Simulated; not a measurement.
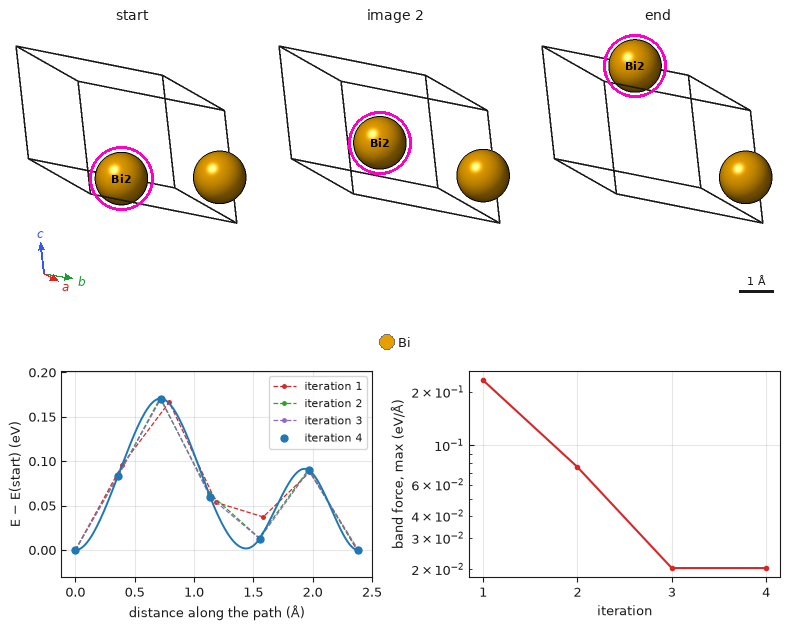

A search for the minimum-energy path of a 2-atom cell of Bi (set up in C2/m) by the nudged elastic band. Images are numbered from 0 (start) to 6 (end). The plot follows the band through its iterations. A spheres-only model of the simulation cell (origin moved), seen slightly off an axis. The moving atom is ringed, with any periodic copies.

Theory: DFT, PBE, PAW with the program's default frozen-core files, scalar-relativistic. Run with plane-wave cutoff 420 eV; k-point mesh 5 × 5 × 7; Fermi-Dirac smearing 0.05 eV; 5 movable images; climbing image.

Did the band converge, and can the barrier be trusted?

Answer. The run is converged, with reservations. The band converged in 4 iterations. The largest component of the band force went from 0.23 to 0.02 eV/Å. The climbing image converged on the top of the path. The first iteration put the highest image at 0.167 eV. The barrier is about 0.171 eV in both directions, with image 2 at the top; the ends have the same energy. The profile has 2 maxima (images 2, 5) with a dip at image 4 (+0.013 eV), so the process runs in steps.

The run took about 12 core-minutes on a shared host.
